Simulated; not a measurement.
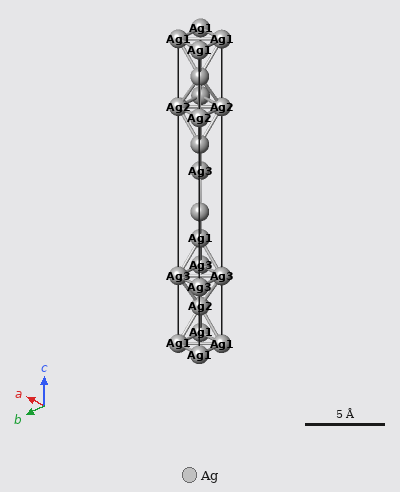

Figure 1. The structure as given in the input (ball-and-stick view of the cell 3 times as large as that of the calculation, set on its symmetry axes, seen at an oblique angle; atoms are numbered from 1 in the order of the input). Near neighbours in the crystal (not all of them lie inside the picture): Ag has 12 Ag at 2.75 Å.

## Ag: a changed input and its effect

System: Ag (3 atoms in the cell).
Method of run A: DFT, PBEsol, plane waves, PAW, Ueff = 4 eV on Ag d, no spin polarisation.

The structure derives from a Materials Project entry. Text and figures count atoms from 1; the logs count them from 0 in places.

### Input, run A
```yaml
crystal:
  lattice:
    - [1.372605042, 0.7924738905, 6.7376571217]
    - [-1.372605042, 0.7924738905, 6.7376571217]
    - [0.0, -1.584947781, 6.7376571217]
  atoms:
    - { symbol: Ag, position: [0.0, 0.0, 0.0] }
    - { symbol: Ag, position: [0.777681208, 0.777681208, 0.777681208] }
    - { symbol: Ag, position: [0.222318792, 0.222318792, 0.222318792] }
basis:
  ecutwfc: 420
kpoints:
  mp_grid: { grid: [18, 18, 18] }
hamiltonian:
  xc: pbesol
  hubbard: { sites: [{ species: Ag, l: d, u_eff: 4.0 }], double_counting: amf }
scf:
  occupations: { method: fermi_dirac, width: 0.15 }
output:
  forces: true
  eigenvalues: true
  stress: true
```

Command:
```bash
dft run input.yaml --threads 1 --pin off --max-ram 3072MiB --backend cpu --events-out ev --progress --plain --runs-dir out
```

Hardware: 1 thread of Intel Xeon (Granite Rapids), 32 GiB of memory available, shared host.

### Output, shortened to warnings, some set-up lines, iterations and results (run A)
```
Basis set: ecut = 420 eV, 881 PW (Γ), FFT grids on a1−a3, a2−a3, a3, exchange–correlation on 40×40×96 points (8 copies of the dense FFT grid, shifted against one another)
Symmetry: 12 space group operations
k-points: 580 of 5832
Initial density: superposition of atomic densities (chi_scale 0.1, normalization cell)
[...]
SCF iter   1: F=—  HF=-22567.526527 eV  |F-HF|=—  |Δ(HF+E_count)|=         —  Δρ=9.40e-2  dr2=3.87e0  ethr=3.10e-3  ⟨swp⟩=5.0  Hψ=67980  notcnv=0  defer=107
SCF iter   2: F=—  HF=-22566.547475 eV  |F-HF|=—  |Δ(HF+E_count)|=   9.79e-1  Δρ=3.36e-2  dr2=4.80e-1  ethr=3.10e-3  ⟨swp⟩=2.1  Hψ=36208  notcnv=0  defer=610
SCF iter   3: F=—  HF=-22566.406246 eV  |F-HF|=—  |Δ(HF+E_count)|=   1.41e-1  Δρ=1.24e-2  dr2=4.17e-2  ethr=8.41e-4  ⟨swp⟩=2.2  Hψ=31350  notcnv=0  defer=610
SCF iter   4: F=—  HF=-22566.401700 eV  |F-HF|=—  |Δ(HF+E_count)|=   4.55e-3  Δρ=2.08e-3  dr2=9.42e-4  ethr=7.31e-5  ⟨swp⟩=2.5  Hψ=38695  notcnv=0  defer=610
SCF iter   5: F=—  HF=-22566.401764 eV  |F-HF|=—  |Δ(HF+E_count)|=   6.43e-5  Δρ=3.91e-4  dr2=6.25e-5  ethr=1.65e-6  ⟨swp⟩=2.9  Hψ=39131  notcnv=0  defer=610
SCF iter   6: F=—  HF=-22566.401766 eV  |F-HF|=—  |Δ(HF+E_count)|=   1.51e-6  Δρ=1.02e-4  dr2=3.71e-6  ethr=1.10e-7  ⟨swp⟩=2.1  Hψ=27914  notcnv=0  defer=608
SCF iter   7: F=—  HF=-22566.401765 eV  |F-HF|=—  |Δ(HF+E_count)|=   4.89e-7  Δρ=4.30e-5  dr2=6.99e-7  ethr=6.51e-9  ⟨swp⟩=2.0  Hψ=33932  notcnv=0  defer=608
SCF iter   8: F=-22566.401765 eV  HF=-22566.401765 eV  |F-HF|=1.85e-8  |Δ(HF+E_count)|=   1.12e-7  Δρ=9.85e-6  dr2=3.64e-8  ethr=1.75e-10  ⟨swp⟩=6.6  Hψ=87303  notcnv=0
SCF 1 converged in 8 iterations: F = -22566.401765 eV  dr2 = 3.64e-8
SCF converged after 8 iterations
Free energy (F): -22566.401765 eV
Harris-Foulkes:  -22566.401765 eV  (|F-HF|=1.85e-8)
Internal energy: -22566.346181 eV  (E = F + TS)
E sigma→0 (E₀):  -22566.373973 eV
Entropy (-TS):   -0.055584 eV (-18.528 meV/atom)
Fermi energy:    20.920690 eV
--- Per-component energies (eV) ---
  E_band       = -525.249531
  E_kinetic    = 1589.942597
  E_local      = -5865.593150  (includes V_loc(G=0)·N_el)
  E_nonlocal   = 245.957669
  E_hartree    = 2722.624700
  E_xc         = -555.585576
  E_vxc        = -709.217335  (∫ρ·V_xc dr)
  E_hubbard    = -0.000629  (on-site DFT+U / exact-exchange correction)
  E_vhub       = -0.001258  (the Hubbard potential's part of the band-sum identity)
  E_paw        = -11502.539994  (= ΣΔE_a)
  E_vpaw       = -1231.575817  (= ΣTr[D̂ρ^β])
  E_aug_tail   = 0.000834  (compensation charges beyond the density's cutoff)
  E_ewald      = -9202.120849
  E_core_change = 0.968217  (= ΣΔE_core)
  E_smearing   = -0.055584  (= −TS)
  E_closure    = -0.000000  (closes the sum)
  Σ components = -22566.401765   (vs F -22566.401765, Δ=0.00e0)
DFT+U double counting: amf (around mean field; hamiltonian.hubbard.double_counting)
--- Forces (eV/Å), atoms counted from 1 ---
  atom   1  Ag     0.00000000     0.00000000    -0.00000000
  atom   2  Ag     0.00000000    -0.00000000    -0.00029474
  atom   3  Ag     0.00000000     0.00000000     0.00029474
  max |Σ_I F_I| component: 1.16e-18 eV/Å
--- Stress (GPa, compression-positive) ---
       21.989089      -0.000000      -0.000000
       -0.000000      21.989089       0.000000
       -0.000000       0.000000      22.014019
  P = ⅓ Tr σ = 21.9974 GPa (219.974 kbar)
Occupation matrices written to [file]
```

For run B the input was changed thus:
```diff
-    - [1.372605042, 0.7924738905, 6.7376571217]
-    - [-1.372605042, 0.7924738905, 6.7376571217]
-    - [0.0, -1.584947781, 6.7376571217]
+    - [1.414905652, 0.816896159, 6.9467868731]
+    - [-1.414905652, 0.816896159, 6.9467868731]
+    - [0.0, -1.6337923181, 6.9467868731]
-    - { symbol: Ag, position: [0.777681208, 0.777681208, 0.777681208] }
-    - { symbol: Ag, position: [0.222318792, 0.222318792, 0.222318792] }
+    - { symbol: Ag, position: [0.7776824017, 0.7776824017, 0.7776824017] }
+    - { symbol: Ag, position: [0.2223175983, 0.2223175983, 0.2223175983] }
-  hubbard: { sites: [{ species: Ag, l: d, u_eff: 4.0 }], double_counting: amf }
+  hubbard: { sites: [{ species: Ag, l: d, u_eff: 6.0 }], double_counting: fll }
```

What does this change do to the results?

The total energies belong to different models, so their difference says nothing on which is more stable or more accurate. The pressure goes from 22.00 to 8.15 GPa. The volume per atom goes from 14.66 to 16.06 Å³. The number of SCF iterations is the same. The plane waves at Γ go from 881 to 947.

### Output, shortened to warnings, some set-up lines, iterations and results (run B)
```
Basis set: ecut = 420 eV, 947 PW (Γ), FFT grids on a1−a3, a2−a3, a3, exchange–correlation on 40×40×96 points (8 copies of the dense FFT grid, shifted against one another)
Symmetry: 12 space group operations
k-points: 580 of 5832
Initial density: superposition of atomic densities (chi_scale 0.1, normalization cell)
[...]
SCF iter   1: F=—  HF=-22566.251739 eV  |F-HF|=—  |Δ(HF+E_count)|=         —  Δρ=5.86e-2  dr2=1.73e0  ethr=3.03e-3  ⟨swp⟩=1.2  Hψ=92624  notcnv=0
SCF iter   2: F=—  HF=-22565.806863 eV  |F-HF|=—  |Δ(HF+E_count)|=   4.45e-1  Δρ=2.40e-2  dr2=2.93e-1  ethr=3.03e-3  ⟨swp⟩=2.3  Hψ=32690  notcnv=0
SCF iter   3: F=—  HF=-22565.715574 eV  |F-HF|=—  |Δ(HF+E_count)|=   9.13e-2  Δρ=8.27e-3  dr2=2.35e-2  ethr=5.15e-4  ⟨swp⟩=2.1  Hψ=31151  notcnv=0  defer=3
SCF iter   4: F=—  HF=-22565.713097 eV  |F-HF|=—  |Δ(HF+E_count)|=   2.48e-3  Δρ=1.57e-3  dr2=6.15e-4  ethr=4.12e-5  ⟨swp⟩=2.5  Hψ=35292  notcnv=0  defer=7
SCF iter   5: F=—  HF=-22565.713181 eV  |F-HF|=—  |Δ(HF+E_count)|=   8.43e-5  Δρ=3.07e-4  dr2=4.11e-5  ethr=1.08e-6  ⟨swp⟩=2.8  Hψ=38759  notcnv=0  defer=7
SCF iter   6: F=—  HF=-22565.713166 eV  |F-HF|=—  |Δ(HF+E_count)|=   1.52e-5  Δρ=5.92e-5  dr2=1.56e-6  ethr=7.20e-8  ⟨swp⟩=2.0  Hψ=27855  notcnv=0  defer=7
SCF iter   7: F=—  HF=-22565.713166 eV  |F-HF|=—  |Δ(HF+E_count)|=   3.67e-8  Δρ=1.90e-5  dr2=1.41e-7  ethr=1.75e-10  ⟨swp⟩=7.7  Hψ=83146  notcnv=0
SCF iter   8: F=-22565.713166 eV  HF=-22565.713166 eV  |F-HF|=1.36e-9  |Δ(HF+E_count)|=   3.27e-8  Δρ=5.02e-6  dr2=8.09e-9  ethr=1.75e-10  ⟨swp⟩=3.8  Hψ=58334  notcnv=0
SCF 1 converged in 8 iterations: F = -22565.713166 eV  dr2 = 8.09e-9
SCF converged after 8 iterations
Free energy (F): -22565.713166 eV
Harris-Foulkes:  -22565.713166 eV  (|F-HF|=1.36e-9)
Internal energy: -22565.663460 eV  (E = F + TS)
E sigma→0 (E₀):  -22565.688313 eV
Entropy (-TS):   -0.049706 eV (-16.569 meV/atom)
Fermi energy:    18.293378 eV
--- Per-component energies (eV) ---
  E_band       = -710.534567
  E_kinetic    = 1589.837325
  E_local      = -6324.018438  (includes V_loc(G=0)·N_el)
  E_nonlocal   = 250.399661
  E_hartree    = 2902.589298
  E_xc         = -552.650189
  E_vxc        = -705.249525  (∫ρ·V_xc dr)
  E_hubbard    = 0.804009  (on-site DFT+U / exact-exchange correction)
  E_vhub       = -87.580362  (the Hubbard potential's part of the band-sum identity)
  E_paw        = -11507.222366  (= ΣΔE_a)
  E_vpaw       = -1239.103649  (= ΣTr[D̂ρ^β])
  E_aug_tail   = 0.000841  (compensation charges beyond the density's cutoff)
  E_ewald      = -8926.371818
  E_core_change = 0.968217  (= ΣΔE_core)
  E_smearing   = -0.049706  (= −TS)
  E_closure    = 0.000000  (closes the sum)
  Σ components = -22565.713166   (vs F -22565.713166, Δ=0.00e0)
--- Forces (eV/Å), atoms counted from 1 ---
  atom   1  Ag     0.00000000     0.00000000    -0.00000000
  atom   2  Ag     0.00000000    -0.00000000     0.00980887
  atom   3  Ag    -0.00000000     0.00000000    -0.00980887
  max |Σ_I F_I| component: 2.31e-18 eV/Å
--- Stress (GPa, compression-positive) ---
        8.192814       0.000000       0.000000
        0.000000       8.192814       0.000000
        0.000000       0.000000       8.056878
  P = ⅓ Tr σ = 8.1475 GPa (81.475 kbar)
Occupation matrices written to [file]
```

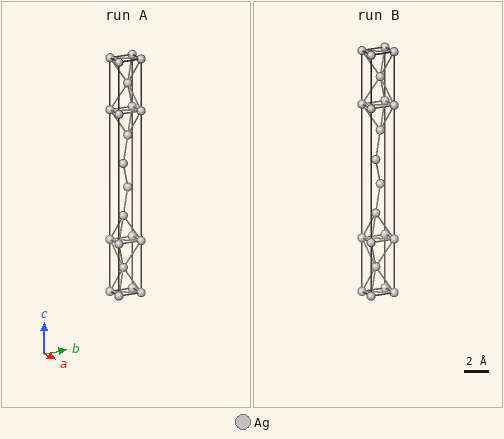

Figure 2. The two input geometries at one scale (ball-and-stick view of the cell 3 times as large as that of the calculation, set on its symmetry axes, seen slightly off an axis). The atoms keep their places relative to the cell (all moves are under 0.005 Å). The drawn cell changes as follows: a = b 2.745 → 2.830 Å (+3.1 %), c 20.213 → 20.840 Å (+3.1 %); the volume changes by +9.6 %. Among the contacts that change: Ag–Ag 2.752 → 2.837 Å.

### The two runs side by side

```csv
quantity,run A,run B
outcome,converged,converged
free energy per atom (eV),−7522.1339,−7521.9044
"energy per atom, smearing taken to zero (eV)",−7522.1247,−7521.8961
gap on the mesh (eV),0.00,0.00
pressure (GPa),22.00,8.15
volume per atom (Å³),14.66,16.06
largest force (eV/Å),0.000,0.010
SCF iterations,8,8
irreducible k-points,580,580
plane waves at Γ,881,947
wall time (shared host),29 s,31 s
```

For both runs: Results are sensitive to the k-point mesh. For run A: The cell is under a pressure of 22 GPa at this level, so it is not at its volume of zero pressure. For run B: The cell is under a pressure of 8.1 GPa at this level, so it is not at its volume of zero pressure.
